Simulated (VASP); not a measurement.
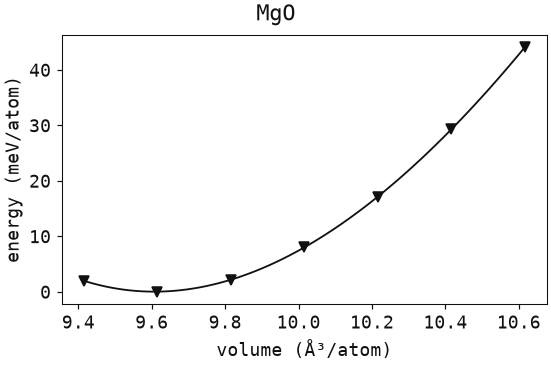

The figure shows the energy against volume for MgO, space group P-6m2 (No. 187).

Structure:
```xyz
2
Lattice="2.9380 0.0000 0.0000 -1.4690 2.5444 0.0000 0.0000 0.0000 2.6797" Properties=species:S:1:pos:R:3 pbc="T T T"
Mg    0.0000    0.0000    0.0000
O     0.0000    1.6963    1.3398
```

Method: plane-wave DFT, no spin polarisation; energies at scaled volumes of the given cell, shape and fractions fixed, counted from the fit's minimum, third-order Birch-Murnaghan fit (VASP 6.6.1). Level: r2SCAN.

```tsv
setting	value
k mesh	10×10×10
occupations	Fermi–Dirac
smearing width	0.05 eV
potentials	VASP PAW PBE potentials, recommended
wave cutoff	520 eV
```

From this curve and the settings, what does the calculation give for the pressure at the same points?

The pressure falls from 3.09 GPa at volume 9.41 Å³/atom to −13.03 GPa at 10.62 Å³/atom, and changes sign near 9.59 Å³/atom.

```csv
volume (Å³/atom),pressure (GPa)
9.41,3.09
9.62,-0.36
9.82,-3.46
10.02,-6.25
10.22,-8.75
10.42,-11.01
10.62,-13.03
```

Keep in mind: the atomic fractions, and in a volume scan the shape, are frozen while scaling, which makes layered, chain and framework solids too stiff.

Wall time of the runs with 2 atoms in the input: r2SCAN single point, 36 s; r2SCAN equation of state (7 runs), 32 s to 4.4 min each. They ran on one MPI rank of Intel Xeon Platinum 8488C (Sapphire Rapids). Launch command: `mpirun -np 1 vasp_std > vasp.out`. This isn't a like-for-like benchmark. The hosts were shared with other jobs.
